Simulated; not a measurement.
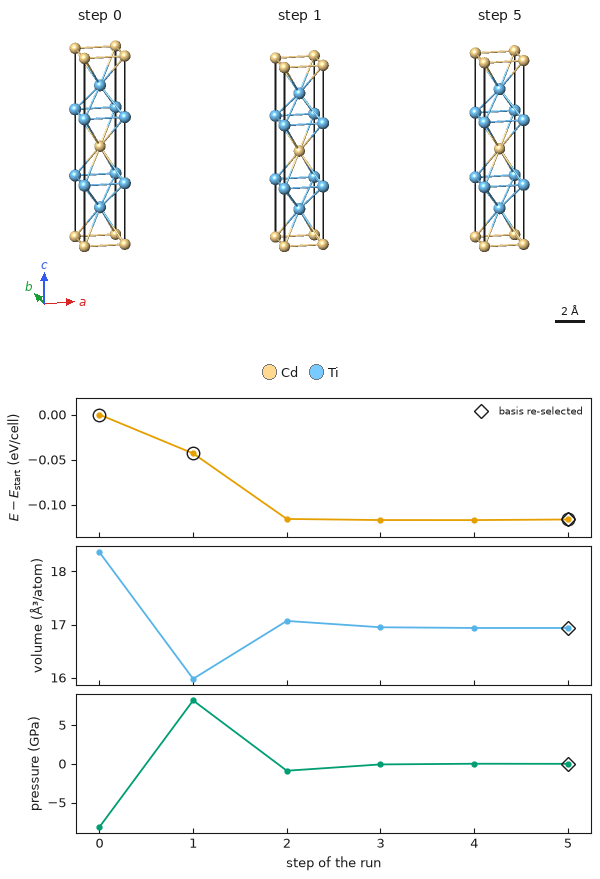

Frames of a relaxation of solid Ti₂Cd (set up in I4/mmm), marked on the history of the run. A ball-and-stick model of the conventional cell (2 times the calculation's cell), seen slightly off an axis. Lengths and directions refer to the drawn axes.

The run lets cell and atoms move.

Method: Kohn-Sham DFT of a periodic cell, LDA, built-in PAW.

Input
```yaml
crystal:
  lattice:
    - [-1.4325, 1.4325, 6.71]
    - [1.4325, -1.4325, 6.71]
    - [1.4325, 1.4325, -6.71]
  atoms:
    - { symbol: Cd, position: [0.0, 0.0, 0.0] }
    - { symbol: Ti, position: [0.676, 0.676, 0.0] }
    - { symbol: Ti, position: [0.324, 0.324, 0.0] }
hamiltonian:
  xc: lda
  pseudopotentials: { kind: paw }
kpoints:
  mp_grid: { grid: [13, 13, 13] }
scf:
  occupations: { method: fermi_dirac, width: 0.05 }
output:
  forces: true
  stress: true
  eigenvalues: true
  write_density: true
  write_potential: true
  elf: true
  volumetric_format: npy
relax:
  f_tol: 0.01
  max_steps: 40
  cell: { stress_tol: 0.05 }
```

Run as
```bash
dft run input.yaml --threads 2 --pin off --max-ram 5632MiB --backend cpu --events-out ev --progress --plain --runs-dir out
```

Question: Describe the path.

Answer: After 4 accepted moves (5 points after the start) the energy has fallen by 0.116 eV per cell of the calculation. Largest force component: 0.27 eV/Å at the start, 0.0037 eV/Å at the end. Pressure: −8.16 GPa at the start and −0.01 GPa at the end. At 1 point the geometry stayed and the basis and grid were re-selected for the new cell (energy shift of 0.7 meV per cell of the calculation at most each time). The atoms keep their places relative to the cell (all moves are under 0.005 Å). The drawn cell changes as follows: a = b 2.865 → 2.785 Å (−2.8 %), c 13.420 → 13.102 Å (−2.4 %); the volume changes by −7.8 %. Among the contacts that change: Cd–Ti 3.112 → 3.031 Å, Cd–Cd 2.865 → 2.785 Å, Ti–Ti 2.865 → 2.785 Å, Ti–Ti 2.837 → 2.766 Å. The space group stays I4/mmm (No. 139). Cost: 51 s on 2 threads of Arm Neoverse V2 (shared host), peak memory 0.52 GiB. From step 0 to 1: volume −13.0 %, energy −43.1 meV per cell of the calculation. From step 1 to 5: volume +6.0 %, energy −73.3 meV per cell of the calculation.
